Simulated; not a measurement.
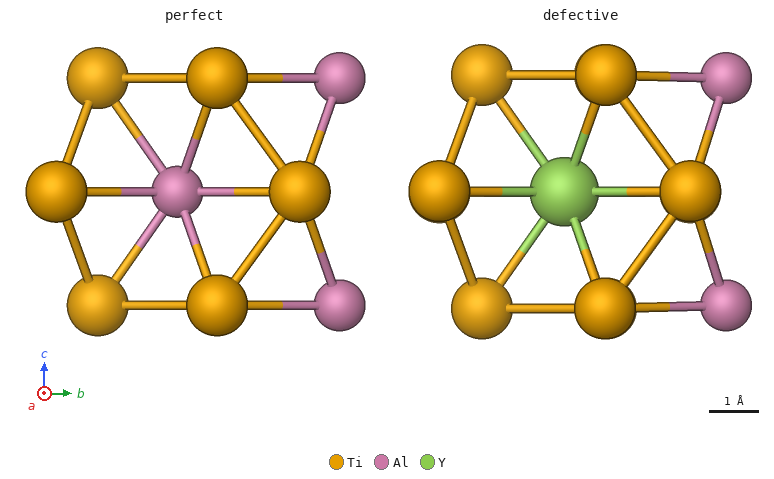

Left: perfect Ti3Al. Right: the same region with one point defect, after relaxing the atoms in a supercell of 24 sites. Style: ball-and-stick. Shown: the atoms within 4.6 Å of one point, in a slice 3.4 Å thick across the line of sight, along the a axis.

Level of theory: DFT PBE, scalar-relativistic, plane waves, PAW. Settings: plane-wave cutoff 420 eV; k-point mesh 4 × 4 × 4; occupations gaussian; smearing width 0.1 eV; mesh shifted by (0.5, 0.5, 0.5); no spin polarisation. The cell is small and the k-mesh coarse, so the numbers are rough. The axes drawn are those of the host's conventional cell.

Question: Which defect is it?

Answer: An aluminium atom is replaced by yttrium.

The charge state of the cell is 0.

Question: What does the relaxation do around it?

Answer: In the host the Al atom has 12 Ti at 2.84 to 2.88 Å; the Y atom ends with 12 Ti at 2.93 to 2.97 Å. Of the host's atoms, a titanium atom moves furthest from its site, by 0.09 Å. Relaxing the atoms from the host's sites lowers the energy by 0.49 eV. At a tolerance of 0.02 Å the relaxed supercell has space group R32.

Wall time of the runs with 24 atoms in the input, where recorded: PBE single point, 9.1 s on 4 threads of Arm Neoverse V2; PBE relaxation, 3 min on 4 threads of Arm Neoverse V1. Each time covers all that its run computed. The machines were shared, and the program was a development build.
